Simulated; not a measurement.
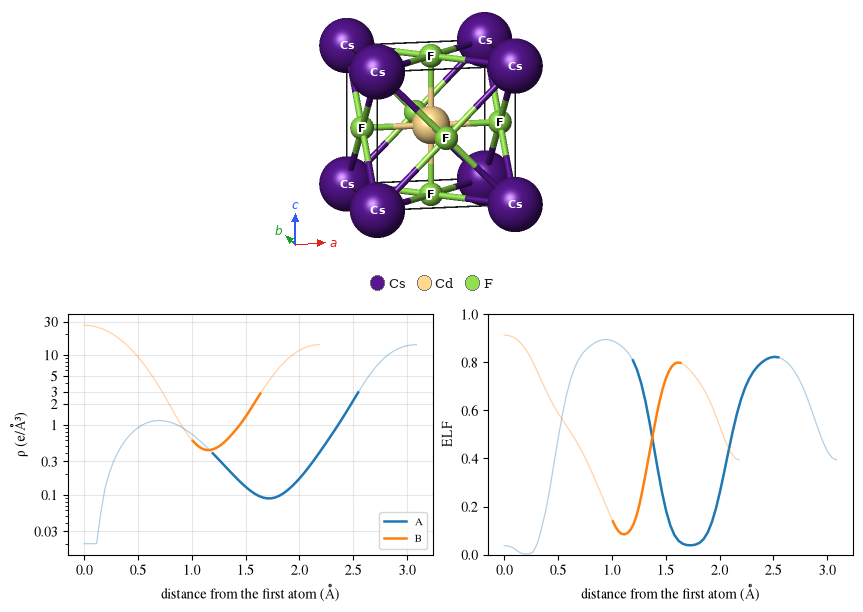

CsCdF$_{3}$. Valence pseudo-density and electron localisation function along straight lines between neighbouring atoms. Thin, pale parts lie inside the atomic spheres. The structure is drawn too.

Space group Pm-3m; a structure from a database of computed crystals, not necessarily the ambient phase; changed on purpose from its base cell (volume × 0.88); computed pressure about 9 GPa in this cell.

Computed with DFT PBE, scalar-relativistic, plane waves, PAW.

In a PAW calculation such maps are meaningful between the atoms, not at the nuclei.

> Which curve belongs to which contact (Cd–F and Cs–F)? The first atom named is at distance zero.

Curve A: Cs–F (3.09 Å): the density is about 0.11 e/Å³ at the midpoint, with its minimum of 0.09 e/Å³ about 1.7 Å from Cs; the ELF is about 0.10 at the midpoint; a closed-shell, largely ionic contact. Curve B: Cd–F (2.18 Å): ρ is about 0.46 e/Å³ halfway; the ELF peaks at about 0.80 in the valence shell of F, 0.6 Å from its nucleus, and drops to about 0.10 between the two atoms: no localised pair shows between them.

Timing: the PBE single point behind this (5 atoms in its input) took 3.5 s on 2 threads of Arm Neoverse N1, with a peak memory of 0.37 GiB. Launch command: `dft run input.yaml --threads 2 --pin off --max-ram 5120MiB --backend cpu --events-out ev --progress --plain --runs-dir out`. The host was shared, and the program was a development build.
